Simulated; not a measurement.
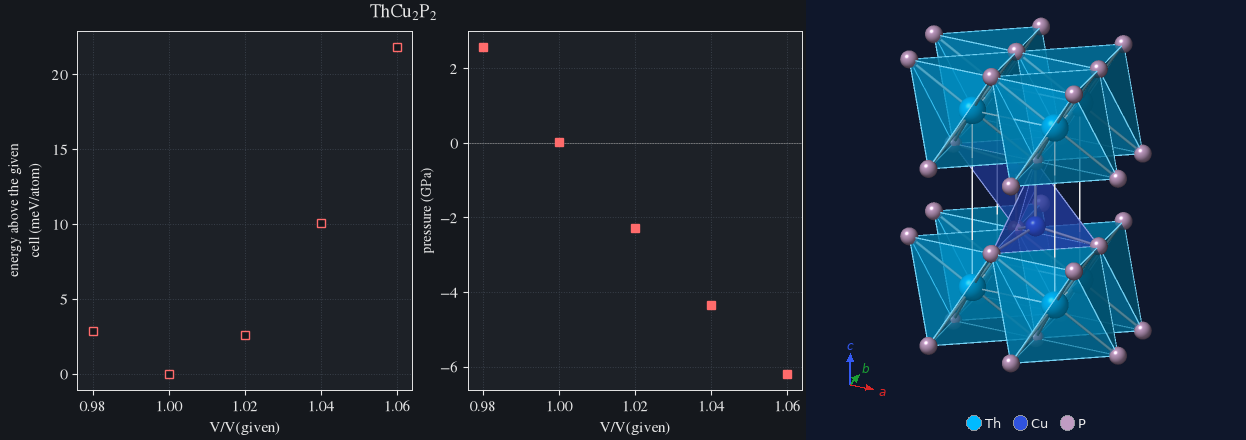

Plotted: energy above the given cell and pressure against V/V(given) for ThCu₂P₂, space group P-3m1 (No. 164). The conventional cell is drawn beside the plot.

Cell as given: a = 3.991 Å, b = 3.991 Å, c = 6.468 Å, α = 90.00°, β = 90.00°, γ = 120.00°; 5 atoms.

Calculation: plane-wave density functional theory, PAW datasets, Gaussian smearing 0.05 eV: equation of state, the given zero-pressure cell scaled in volume with shape and atoms relaxed (as far as symmetry leaves them free). Level: r2SCAN with D3(BJ)-ATM, no spin polarisation. The state reached is without moments.

exact exchange fraction 0; fraction rule fixed; exchange screening 0 1/Å; wave cutoff 500 eV; k mesh 8×8×4.

V(given) is 17.85 Å³/atom.

> Where does the curve of the energy above the given cell have its lowest point?

The lowest computed point is at V/V(given) 1.00 (0.00 meV/atom).

> What does the pressure do across the range?

It falls from 2.57 GPa at V/V(given) 0.98 to −6.19 GPa at 1.06, and changes sign near 1.00.

Caveats: a gap on the mesh alone may be smaller or close between its points; no spin-orbit coupling, which matters for these elements.

The computed values:

```csv
V/V(given),energy above the given cell (meV/atom),pressure (GPa)
0.98,2.82,2.57
1.00,0.00,0.01
1.02,2.60,-2.29
1.04,10.04,-4.35
1.06,21.82,-6.19
```

Time and hardware: 5 of the runs behind this (inputs of 5 atoms) took 7.1 to 9.1 s of wall time each (median 7.1 s), on 8 threads of Arm Neoverse V2. Launch command: `dft run input.yaml --threads 8 --pin off --max-ram 12288MiB --backend cpu --events-out ev --progress --plain --runs-dir out`. The hosts were shared with other jobs. The program was a development build.
